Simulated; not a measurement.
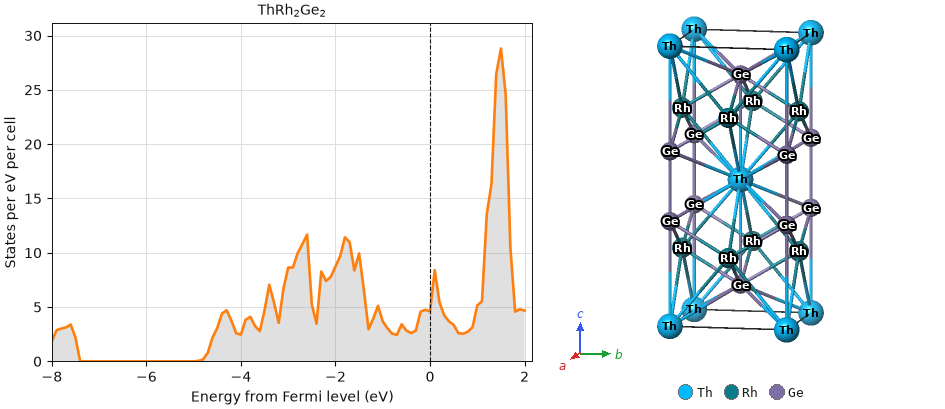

Density of states, beside the structure. Energies are counted from the Fermi level.

System: ThRh$_{2}$Ge$_{2}$, space group I4/mmm (No. 139), 5 atoms in the primitive cell, volume scaled by a factor 1.25.

```cif
data_structure
_symmetry_space_group_name_H-M 'P 1'
_symmetry_Int_Tables_number 1
_cell_length_a 6.2957
_cell_length_b 6.2957
_cell_length_c 6.2957
_cell_angle_alpha 137.568
_cell_angle_beta 137.568
_cell_angle_gamma 61.565
_cell_volume 112.30
loop_
_atom_site_label
_atom_site_type_symbol
_atom_site_fract_x
_atom_site_fract_y
_atom_site_fract_z
_atom_site_occupancy
Th1 Th 0.00000 0.00000 0.00000 1
Rh1 Rh 0.25000 0.75000 0.50000 1
Rh2 Rh 0.75000 0.25000 0.50000 1
Ge1 Ge 0.62500 0.62500 0.00000 1
Ge2 Ge 0.37500 0.37500 0.00000 1
```

RPBE with D3(BJ) dispersion, built-in PAW earlier set, no spin polarisation, no spin-orbit coupling, 9×9×9 k mesh in the self-consistent step, 640 eV cutoff, Methfessel-Paxton smearing of 0.1 eV.

> Metal or insulator, and how many states lie at the Fermi level?

It is a metal. The density of states is about 5.7 per eV and cell at the Fermi level (mean within 0.1 eV) and changes fast nearby: within 0.3 eV it runs from 2.8 to 8.4 per eV and cell.

The density of states comes from the program's own step for it, whose mesh and broadening can differ from those of the self-consistent step. The cell's inner coordinates are idealised or old. Spin-orbit coupling is left out, which matters for Th. The PAW data sets were made with another functional. The cell is at −39 GPa in this functional.

Run time: the run behind this (5 atoms in its input) took 60 s on 2 threads of Arm Neoverse V2, with a peak memory of 1.6 GiB. Command: `dft run input.yaml --threads 2 --pin off --max-ram 5120MiB --backend cpu --events-out ev --progress --plain --runs-dir out`. The host was shared, and the program was a development build.
